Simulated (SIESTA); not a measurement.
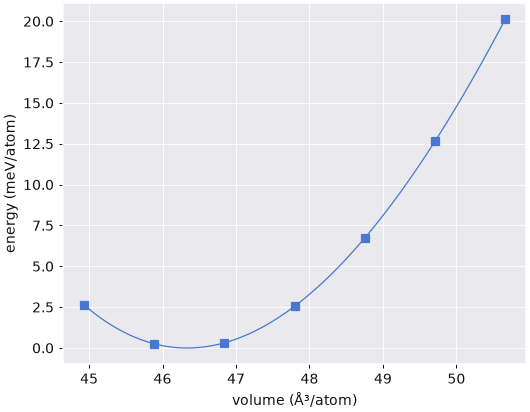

The figure shows the energy against volume for CsSnI₃, space group Pm-3m (No. 221).

The given structure:
```yaml
crystal:
  lattice:
    - [6.20570, 0.00000, 0.00000]
    - [0.00000, 6.20570, 0.00000]
    - [0.00000, 0.00000, 6.20570]
  atoms:
    - { symbol: Cs, position: [0.00000, 0.00000, 0.00000] }
    - { symbol: I, position: [0.50000, 0.50000, 0.00000] }
    - { symbol: I, position: [0.50000, 0.00000, 0.50000] }
    - { symbol: I, position: [0.00000, 0.50000, 0.50000] }
    - { symbol: Sn, position: [0.50000, 0.50000, 0.50000] }
```

Calculation (SIESTA 5.4.2): DFT in numerical atomic orbitals with pseudopotentials, no spin polarisation; energies at scaled volumes of the given cell, shape and fractions fixed, counted from the fit's minimum, third-order Birch-Murnaghan fit. Level: PBEsol.

| setting | value |
| --- | --- |
| k mesh | 5×5×5 |
| occupations | Fermi–Dirac |
| smearing width | 0.05 eV |
| potentials | PseudoDojo 0.4 standard, converted to PSML, two zetas on semicore shells |
| program settings | basis DZP, mesh cutoff 500 Ry |

This calculation gives: equilibrium volume 46.34 Å³/atom and bulk modulus 18.8 GPa.

Now I is replaced by Br on all its sites, which gives CsSnBr₃ in the same structure. Predict the effect.

The equilibrium volume falls from 46.34 to 38.59 Å³/atom (−17 %) and the bulk modulus rises from 18.8 to 22.5 GPa (+20 %).

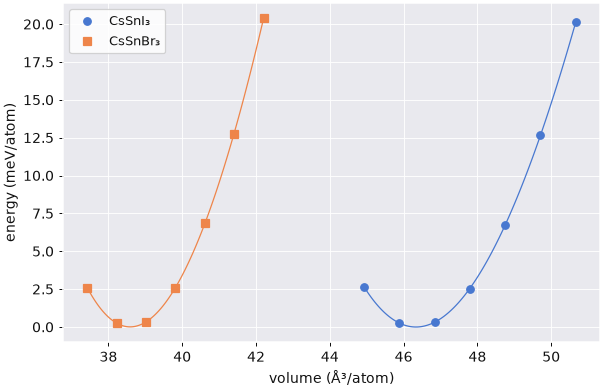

The two results together.

For both, limits of the calculation: mulliken charges of long orbitals.

V0 and the bulk modulus come from third-order Birch–Murnaghan fits.

Run times: of two timed runs behind this (PBEsol equation of state; inputs of 5 atoms), the shorter took 5.1 min of wall time and the longer 6.8 min, on one thread of Arm Neoverse V1 or Arm Neoverse V2. The hosts were shared with other jobs.
